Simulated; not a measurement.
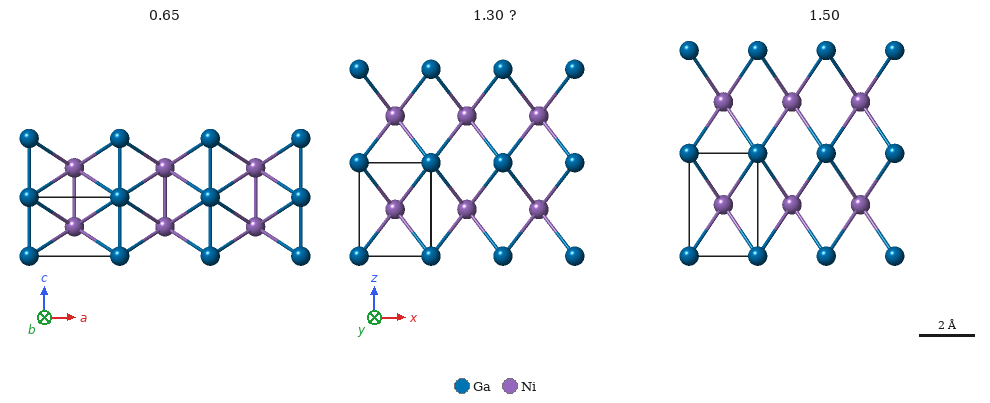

Solid GaNi (Pm-3m): the ratio of the cell's length along z to its lengths across, counted as 1 for the reference, is changed at fixed volume (a tetragonal or Bain path), with the atoms kept at their fractional coordinates. x, y and z are the Cartesian axes of the input. A ball-and-stick model of the cell of the calculation, repeated 3 × 2 × 2 with one cell outlined, seen along the b axis.

Computed with DFT PBEsol, scalar-relativistic, plane waves, PAW. Set-up: plane-wave cutoff 420 eV; k-point mesh 18 × 18 × 18; occupations gaussian; smearing width 0.15 eV; no spin polarisation. Energies (free energies at the smearing named) are counted from the cell as listed in its source, which wasn't relaxed.

| axial ratio over its reference value | energy change (meV/atom) |
| --- | --- |
| 0.650 | 689 |
| 0.707 | 347 |
| 0.780 | 122 |
| 0.850 | 37 |
| 0.920 | 7 |
| 0.960 | 2 |
| 1.000 | 0 |
| 1.050 | 2 |
| 1.100 | 6 |
| 1.200 | 19 |
| 1.300 | ? |
| 1.414 | 76 |
| 1.500 | 128 |

### Fill in the missing row.

A straight line between the two neighbours gives 46 meV/atom. A cubic through the four nearest rows (1.100, 1.200, 1.414, 1.500) gives, with Lagrange weights, (−0.1815)(6) + (0.7103)(19) + (0.6922)(76) + (−0.2209)(128) = 37 meV/atom. The calculation gives 38 meV/atom, so the cubic is 1 meV/atom too low and the straight line 8 meV/atom too high, as the curve bends upwards here.

The whole profile:

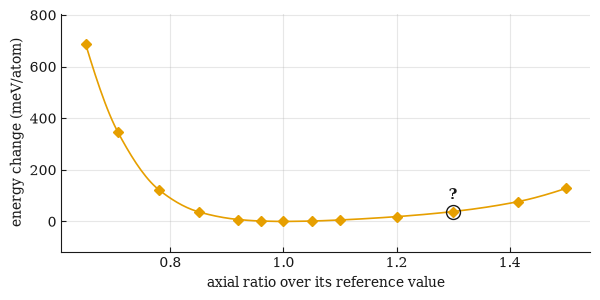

Limits of the set-up: an element that often carries a moment was run without spin polarisation.

Run times: 13 of the runs behind this (PBEsol single point; inputs of 2 atoms) needed 6 to 26 s of wall time each (median 17 s), on one thread of Arm Neoverse V1. Launch command: `dft run input.yaml --threads 1 --pin off --max-ram 2560MiB --backend cpu --events-out ev --progress --plain --runs-dir out`. The hosts were shared with other jobs. The program was a development build.
